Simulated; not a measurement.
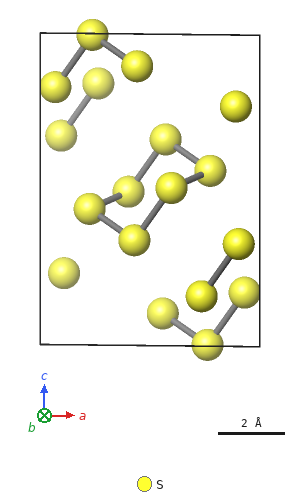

Starting frame of a dynamics run of an 18-atom cell of S (set up in R-3). The picture is a ball-and-stick view of the simulation cell, seen along the b axis.

Level of theory: DFT PBE+D3(BJ), scalar-relativistic, plane waves, PAW.

Input
```yaml
crystal:
  lattice:
    - [0.0, -6.3376615861, -2.8719026524]
    - [5.4885759341, 3.168830793, -2.8719026524]
    - [5.4885759341, -3.168830793, 7.179756631]
  atoms:
    - { symbol: S, position: [0.4021666667, 0.7401666667, 0.4933333333] }
    - { symbol: S, position: [0.7355, 0.0735, 0.16] }
    - { symbol: S, position: [0.0688333333, 0.4068333333, 0.8266666667] }
    - { symbol: S, position: [0.4288333333, 0.3243333333, 0.3376666667] }
    - { symbol: S, position: [0.7621666667, 0.6576666667, 0.0043333333] }
    - { symbol: S, position: [0.0955, 0.991, 0.671] }
    - { symbol: S, position: [0.775, 0.5415, 0.563] }
    - { symbol: S, position: [0.1083333333, 0.8748333333, 0.2296666667] }
    - { symbol: S, position: [0.4416666667, 0.2081666667, 0.8963333333] }
    - { symbol: S, position: [0.5978333333, 0.2598333333, 0.5066666667] }
    - { symbol: S, position: [0.9311666667, 0.5931666667, 0.1733333333] }
    - { symbol: S, position: [0.2645, 0.9265, 0.84] }
    - { symbol: S, position: [0.5711666667, 0.6756666667, 0.6623333333] }
    - { symbol: S, position: [0.9045, 0.009, 0.329] }
    - { symbol: S, position: [0.2378333333, 0.3423333333, 0.9956666667] }
    - { symbol: S, position: [0.225, 0.4585, 0.437] }
    - { symbol: S, position: [0.5583333333, 0.7918333333, 0.1036666667] }
    - { symbol: S, position: [0.8916666667, 0.1251666667, 0.7703333333] }
basis:
  ecutwfc: 420
kpoints:
  mp_grid: { grid: [2, 2, 2], shift: [0.5, 0.5, 0.5] }
hamiltonian:
  xc: pbe
  dispersion: d3bj
scf:
  occupations: { method: fermi_dirac, width: 0.1551 }
  lower_state_search: "off"
  convergence: { dr2_threshold: 1.0e-07 }
output:
  forces: true
  stress: true
md:
  timestep: 6.0
  n_steps: 30
  ensemble: npt_langevin
  temperature: 1800.0
  initial_velocities: maxwell_boltzmann
  seed: 35664
  friction: 0.02
  pressure: 0.0
```

Command:
```bash
dft run input.yaml --threads 4 --pin off --max-ram 5120MiB --backend cpu --events-out ev --progress --plain --runs-dir out
```

Q: Predict how the run goes.

A: The mean temperature in the second half is 1538 K (standard deviation 211 K). The potential energy still changes at the end, so equilibrium isn't shown. The potential energy in the second half lies on average 193 meV per atom above the first frame. The mean pressure there is 0.3 GPa. The volume ends +1.4 % from the start. Root-mean-square distances from the starting positions over the second half, with the common drift of all atoms taken out: S 0.43 Å. The heavy atoms stay within a fraction of a molecule's size of their starting places; so short a run doesn't tell a liquid from a solid. The conserved quantity stays between −2.5 and 2 meV per atom of its start. A straight-line fit has a slope that amounts to −1.9 meV per atom over 180 fs (1.0 % of the mean kinetic energy), and the ripple about it is 3.6 % of the kinetic energy's fluctuation. With a drift under 2 % and a ripple under 7 %, the integration is accurate. The time step of 6 fs is long for the fastest vibrations here (lightest element sulfur).

Along the run (each row but the first and the last is the mean over the interval that it begins):

```tsv
time (fs)	potential energy (meV/atom)	T (K)	p (GPa)
0.0	0.0	1700	-1.6
18.0	121.5	1269	1.3
36.0	160.9	1256	-0.8
54.0	190.9	1007	-1.1
72.0	170.3	1373	0.4
90.0	177.1	1490	0.7
108.0	181.0	1259	0.2
126.0	194.3	1560	0.2
144.0	192.2	1775	-1.2
162.0	211.9	1601	0.8
180.0	220.2	1553	2.4
```

The paths of the atoms:

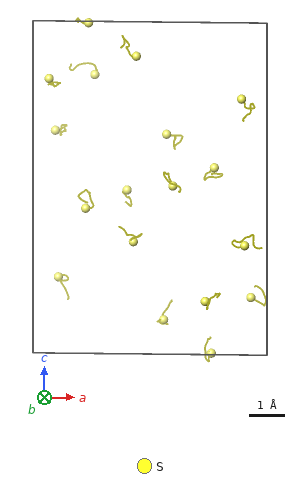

Timing: the PBE+D3(BJ) dynamics run behind this (18 atoms in its input) needed 2.7 min (wall time) on 4 threads (processor not recorded). The program was a development build.
